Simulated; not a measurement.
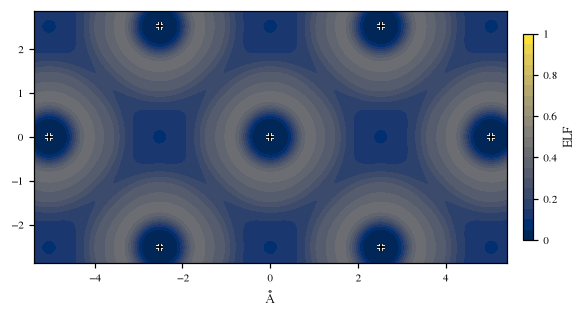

The ELF on a plane through atoms (crosses mark nuclei in the plane).

Method: DFT PBE, scalar-relativistic, plane waves, PAW.

Candidates:
A. MgGa$_{7}$N$_{8}$ (cell with a defect), a = 5.24 Å, b = 6.44 Å, c = 6.44 Å, α = 120.00°, β = 90.00°, γ = 90.00°. The program warned that a starting moment wasn't kept; spin-polarised, but the moments vanished.
B. Pb, a = 5.04 Å, b = 5.04 Å, c = 5.04 Å, α = 90.00°, β = 90.00°, γ = 90.00°. Space group Fm-3m.
C. Bi$_{2}$Te$_{3}$ (slab), a = 4.45 Å, b = 4.45 Å, c = 33.23 Å, α = 90.00°, β = 90.00°, γ = 120.00°. 

### Which system is this?

Candidate B: Pb on the (001) plane of the conventional cell, which holds Pb. Pb–Pb (3.57 Å): the ELF is about 0.20 at the midpoint (no shared electron pair shows on this line).

Run times: 3 timed runs behind this needed 8.3 s to 4.3 min of wall time each, on 1 to 2 threads of Arm Neoverse V1 or Intel Xeon at 2.7 GHz. The hosts were shared, and the program was a development build.
